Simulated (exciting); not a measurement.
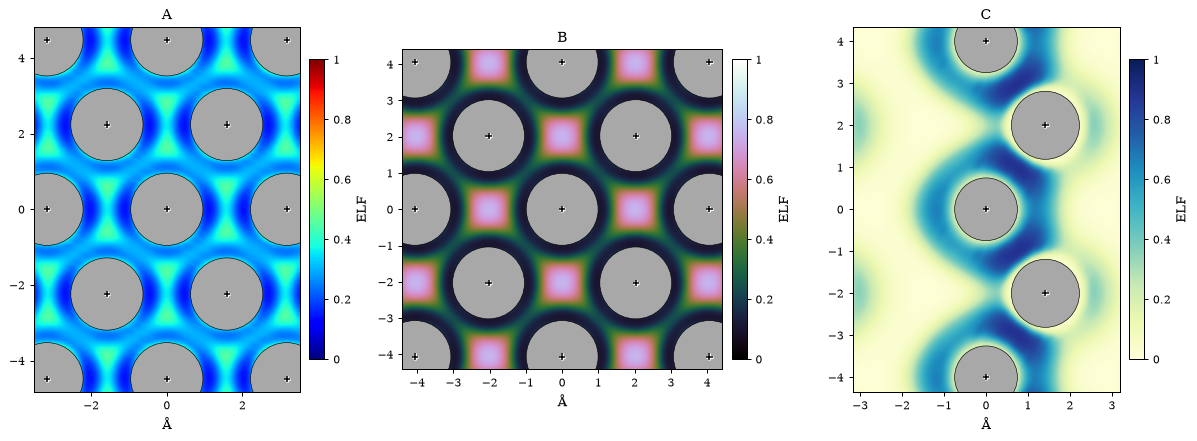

The ELF of 3 systems, each on a plane through atoms (crosses mark nuclei in the plane; grey discs cover the cores).

All numbers below come from Kohn-Sham DFT of a periodic cell, PBE, all-electron LAPW+lo, shipped species files (exciting).

System 1: AlAs, the (110) plane of the conventional cell. Space group F-43m.

System 2: Ti, the (010) plane of the conventional cell. Space group Fm-3m.

```
CELL_PARAMETERS angstrom
4.06000 0.00000 0.00000
0.00000 4.06000 0.00000
0.00000 0.00000 4.06000
ATOMIC_POSITIONS crystal
Ti 0.00000 0.00000 0.00000
Ti 0.50000 0.50000 0.00000
Ti 0.50000 0.00000 0.50000
Ti 0.00000 0.50000 0.50000
```

System 3: Mo, the (11̄0) plane of the conventional cell. Space group Im-3m; a structure from a database of computed crystals, not necessarily the ambient phase.

```yaml
crystal:
  lattice:
    - [3.16762, 0.00000, 0.00000]
    - [0.00000, 3.16762, 0.00000]
    - [0.00000, 0.00000, 3.16762]
  atoms:
    - { symbol: Mo, position: [0.00000, 0.00000, 0.00000] }
    - { symbol: Mo, position: [0.50000, 0.50000, 0.50000] }
```

Q: Match each panel to its system.

A: Panel A is system 3, Mo: the plane holds Mo. Mo–Mo (2.74 Å): the ELF is about 0.30 at the midpoint (no localised pair shows between them). Panel B is system 2, Ti: the plane holds Ti. Ti–Ti (2.87 Å): the ELF is about 0.25 at the midpoint (no localised pair shows between them). Panel C is system 1, AlAs: the plane holds As and Al. Al–As (2.45 Å): the ELF peaks at about 0.90 between the atoms, as expected for a shared electron pair.

Cost: 3 timed runs behind this (PBE single point) took 28 s to 2.9 min of wall time each, on one thread of various Arm Neoverse and Intel Xeon processors. Launch command: `OMP_NUM_THREADS=1 exciting_smp`. The hosts were shared with other jobs, which can slow a run.
